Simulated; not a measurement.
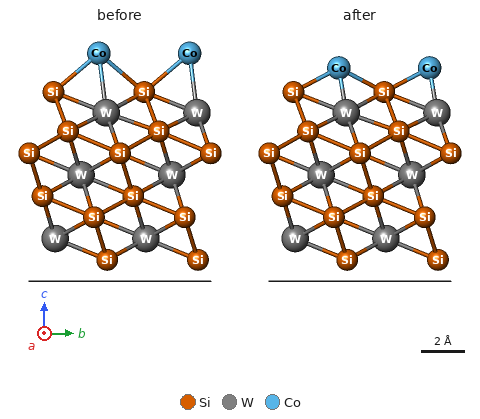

The structure of a slab of composition CoSi6W3 (cut from the I4/mmm phase) before (left) and after (right) a constrained relaxation, at one scale.

The picture is a ball-and-stick view of the 2 × 2 repeat of the cell, outlined in the plane, without the vacuum, seen along the a axis.

Case: Co over the place (0/4, 2/4) of the surface cell, its height relaxed. The slab is the (1 0 1) face of Si2W with Co on it. 9 atoms are held fixed.

All numbers below come from DFT PBEsol, scalar-relativistic, plane waves, PAW. Set-up: plane-wave cutoff 420 eV; k-point mesh 10 × 7 × 1; occupations gaussian; smearing width 0.1 eV; collinear spin; dipole correction; atoms relaxed in a fixed cell; force threshold 0.02 eV/Å; at most 25 steps.

Q: What changed between the two?

A: Over 5 accepted moves (6 points after the start) the energy falls by 1.178 eV per cell of the calculation. Largest force component left free by the constraints: 2.2 eV/Å at the start, 0.0029 eV/Å at the end. 1 step only repeated the SCF at the same geometry. The Co atom moves most: 0.68 Å along the normal (−c). Si and W stay in place. The cell stays as it was. Some distances before and after: Co–W 2.898 → 2.258 Å, Co–Si 2.888 → 2.520 Å. Among the angles between lasting bonds that change: Si–Co–Si 102.9° → 127.3°. The run took 6.6 min on 2 threads of Intel(R) Xeon(R) 6975P-C (Granite Rapids), on a shared host, peak memory 1.4 GiB.

Limits of the set-up: the periodic images lie only 3.2 Å apart, so the values are limited by the cell's size.
